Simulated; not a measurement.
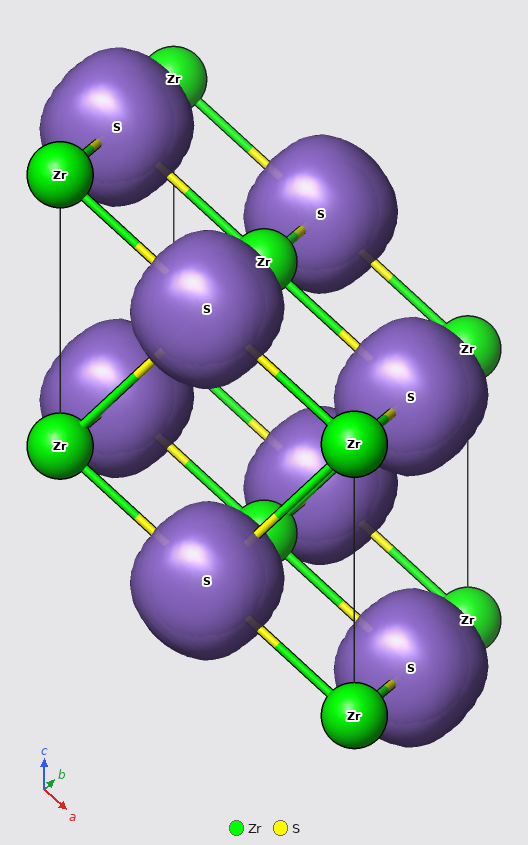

Figure 1: ZrS. Isosurface of the electron localisation function at 0.8 (purple), seen slightly off an axis. Core shells and regions of very low density are left out. Sticks mark near contacts.

Space group C2/m; changed on purpose from its base cell (engineering shear strain xy -0.0933, strain +e along x and -e along y -0.0367); computed pressure about 2 GPa in this cell; PAW files of the earlier set (soft_1).

Computed with DFT LDA, scalar-relativistic, plane waves, PAW.

Core electrons are frozen (PAW), and the valence fields are smoothed inside the atomic spheres.

> Describe the localisation domains.

The ELF exceeds this value in two regions wrapped around S (the valence shell of each), counted in one cell of 4 atoms. Regions shared between cells count once.

Values along some short contacts:
Zr–S (2.48 Å): the ELF peaks at about 0.85 in the valence shell of S, 0.8 Å from its nucleus, and is about 0.25 at the midpoint (no shared electron pair shows on this line). Zr–S (2.57 Å): the ELF peaks at about 0.85 in the valence shell of S, 0.8 Å from its nucleus, and is about 0.25 at the midpoint: no shared electron pair shows on this line.

> Does the calculation make it a metal, or give it a gap?

It is gapless in this calculation (a metal or semimetal).

The LDA single point behind this (2 atoms in its input) took 75 s of wall time on one thread of Intel Xeon Platinum 8259CL (Skylake/Cascade Lake), with a peak memory of 0.79 GiB. The command was `dft run input.yaml --threads 1 --pin off --max-ram 2048MiB --backend cpu --events-out ev --progress --plain --runs-dir out`. The host was shared, so the time is rough. The program was a development build.
